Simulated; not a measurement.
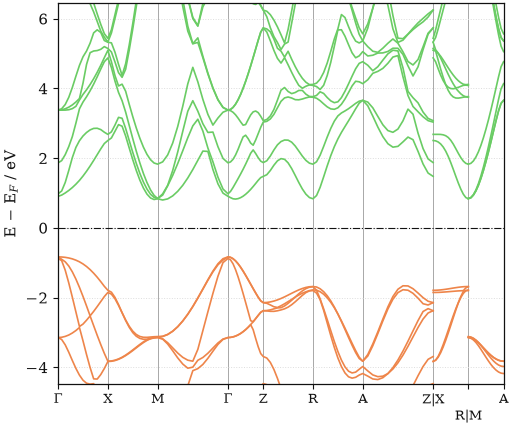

Band structure. Energies are counted from the Fermi level.

Which of these calculations gave it?
A. AlGaP₂, space group P-4m2, 4 atoms in the cell; PBE
B. CrAu₄, space group I4/m (No. 87), 5 atoms in the cell; r2SCAN
C. TiCo₃, space group Pm-3m, 4 atoms in the cell; PBE
D. MoS₂, space group P-3m1, 6 atoms in the cell; LDA

A. A semiconductor. The gap along this path is 1.63 eV and indirect, from the valence-band top at Γ to the conduction-band bottom between M and Γ; the smallest direct gap is 1.71 eV, between Γ and Z. Two bands meet at the valence-band top at Γ: it is doubly degenerate (spin aside). The next level lies only 0.05 eV lower. The top valence band spans 3.0 eV and the lowest conduction band 2.9 eV. A primitive tetragonal lattice: the path Γ–X–M–Γ–Z–R–A–Z|X–R|M–A runs through the special points of its Brillouin zone.

Level of theory: DFT PBE, scalar-relativistic, plane waves, PAW, no spin polarisation, 8×8×6 k mesh, Gaussian smearing of 0.02 eV.

Run times: 4 timed runs behind this (inputs of 4 to 6 atoms) took 44 s to 5.7 min of wall time each, on one thread of various AMD EPYC, Arm Neoverse and Intel Xeon processors. The hosts were shared, so the times are rough. The program was a development build.
